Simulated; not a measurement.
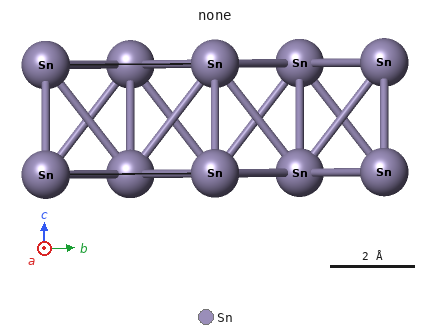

A crystal of Sn (set up in P-1), relaxed (cell and atoms) with several dispersion corrections. The picture shows the result with none. The picture is a ball-and-stick view of the larger cell on standard axes (2 times the calculation's cell), repeated 1 × 2 × 1 with one cell outlined, seen along the a axis.

Computed with an electronic-structure code: PBE, built-in PAW. Settings: plane-wave cutoff 420 eV; k-point mesh 9 × 9 × 12; occupations fermi-dirac; smearing width 0.05 eV; no spin polarisation; cell and atoms relaxed; force threshold 0.01 eV/Å.

| dispersion correction | volume (Å³/atom) | a (Å) | b (Å) | c (Å) |
| --- | --- | --- | --- | --- |
| none | 27.846 | 5.219 | 4.059 | 3.390 |
| D4 | ? | ? | ? | ? |
| D3(BJ) | 26.593 | 5.152 | 3.986 | 3.351 |
| D3(BJ)-ATM | 26.704 | 5.157 | 3.994 | 3.355 |

### Estimate the missing row from the others, and compare with the calculation.

With D4 the volume is the smallest of the series, below D3(BJ) (26.593). The calculation gives 26.579 Å³/atom (a = 5.150 Å, b = 3.986 Å, c = 3.351 Å). In order of volume: D4 < D3(BJ) < D3(BJ)-ATM < none; the spread is 4.8 %.

Whether another phase lies lower wasn't checked.

Cost: 4 timed runs behind this needed 99 s to 2.1 min of wall time each, on 2 threads of Arm Neoverse V1. Among them: PBE cell relaxation, 99 s; PBE+D4 cell relaxation, 1.8 min; PBE+D3(BJ) cell relaxation, 2.1 min. This isn't a like-for-like benchmark. The hosts were shared with other jobs. The program was a development build.
